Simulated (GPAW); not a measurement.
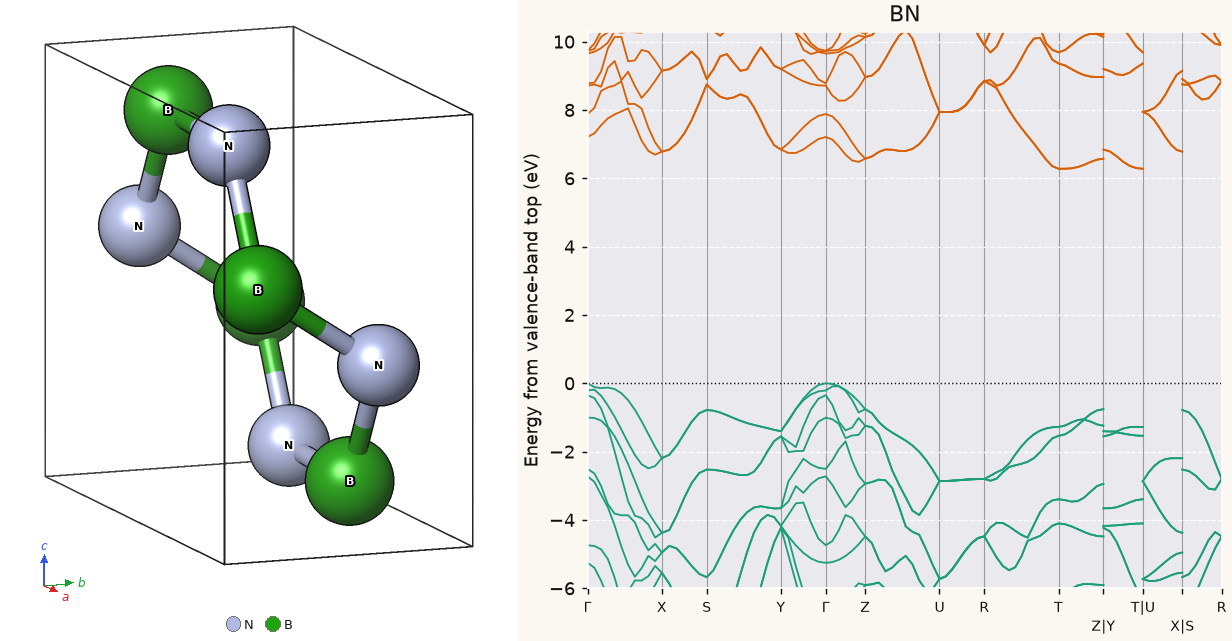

Band structure, beside the structure. Energies are counted from the top of the valence band.

System: BN, space group Pnma, 8 atoms in the cell.

```
N B
1.0
     4.88009    0.00000    0.00000
     0.00000    2.59146    0.00000
     0.00000    0.00000    4.29205
N B
4 4
Direct
  0.32113 0.75000 0.10649
  0.67887 0.25000 0.89351
  0.17887 0.25000 0.60649
  0.82113 0.75000 0.39351
  0.34041 0.25000 0.90710
  0.15959 0.75000 0.40710
  0.84041 0.25000 0.59290
  0.65959 0.75000 0.09290
```

Level of theory: r2SCAN, GPAW PAW data sets (gpaw-data 1.2.1), no spin polarisation, no spin-orbit coupling, 4×7×4 k mesh, 800 eV cutoff; code GPAW 26.7.0.

**What does the band structure say about the gap?**

The bands leave a gap. The gap along this path is 6.28 eV and indirect, from the valence-band top at Γ to the conduction-band bottom at T; the smallest direct gap is 6.87 eV, between Γ and Z.

**What are the direct gaps at T, Γ and Z?**

The direct gaps are 7.56 eV at T, 7.21 eV at Γ and 7.33 eV at Z.

**How many bands meet at the valence-band top?**

The top valence level at Γ is a single band, not degenerate (spin aside).

**How much do the top valence band and the lowest conduction band disperse along the path?**

The top valence band spans 2.9 eV and the lowest conduction band 2.6 eV.

The PAW data sets were made with another functional. LDA, GGA and most meta-GGA functionals understate gaps. The cell is at −6 GPa in this functional. The usual form of BN is layered hexagonal. In reduced coordinates of the cell that was run, X is (0, 0.5, 0), S is (0, 0.5, 0.5), Y is (0, 0, 0.5), Z is (0.5, 0, 0), U is (0.5, 0.5, 0), R is (0.5, 0.5, 0.5) and T is (0.5, 0, 0.5).

Timing: a run of the r2SCAN band structure behind this (8 atoms in its input) took 18 min (wall time) on one thread of Intel Xeon at 2.5 GHz (Skylake/Cascade Lake). The host was shared with other jobs, which can slow a run.
